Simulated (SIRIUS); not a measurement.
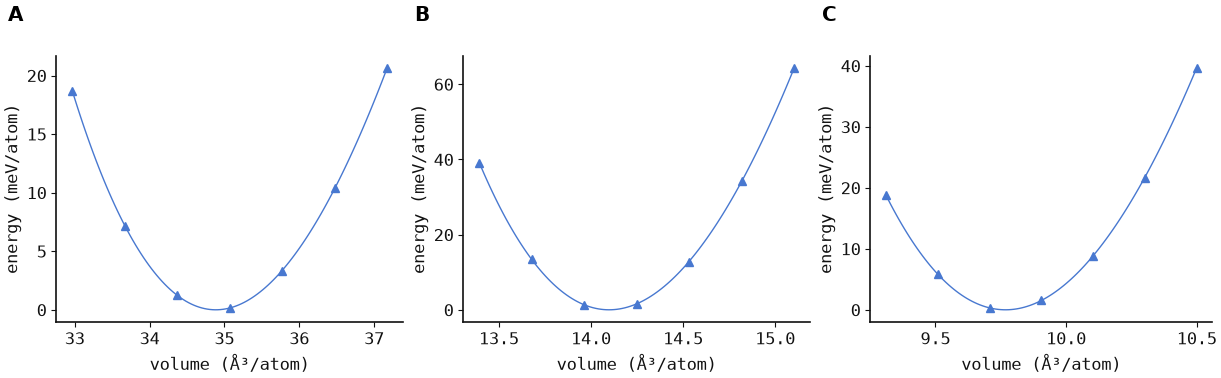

Each panel shows the energy against volume for one of these solids: Bi, R-3m (No. 166); HfB₂, P6/mmm (No. 191); Tc, P6_3/mmc (No. 194).

Computed with SIRIUS 7.12.0: all-electron LAPW DFT, no spin polarisation; energies at scaled volumes of the given cell, shape and fractions fixed, counted from the fit's minimum, third-order Birch-Murnaghan fit. Level: WC.

**Which panel belongs to which solid?**

A is Bi (energy from 0.18 meV/atom to 20.62 meV/atom, V0 34.88 Å³/atom, B0 50.4 GPa); B is Tc (energy from 1.32 meV/atom to 64.33 meV/atom, V0 14.1 Å³/atom, B0 325 GPa); C is HfB₂ (energy from 0.33 meV/atom to 39.64 meV/atom, V0 9.768 Å³/atom, B0 260 GPa).

For Bi, limits of the calculation: spin-orbit coupling left out, heavy elements; the atomic fractions, and in a volume scan the shape, are frozen while scaling, which makes layered, chain and framework solids too stiff.

For HfB₂, limits of the calculation: the atomic fractions, and in a volume scan the shape, are frozen while scaling, which makes layered, chain and framework solids too stiff.

For Tc, limits of the calculation: the atomic fractions, and in a volume scan the shape, are frozen while scaling, which makes layered, chain and framework solids too stiff.

Cost: 3 timed runs behind this (WC equation of state; inputs of 2 to 4 atoms) took 14 to 17 min of wall time each, on one thread of Arm Neoverse V1 or Arm Neoverse V2. The hosts were shared with other jobs.
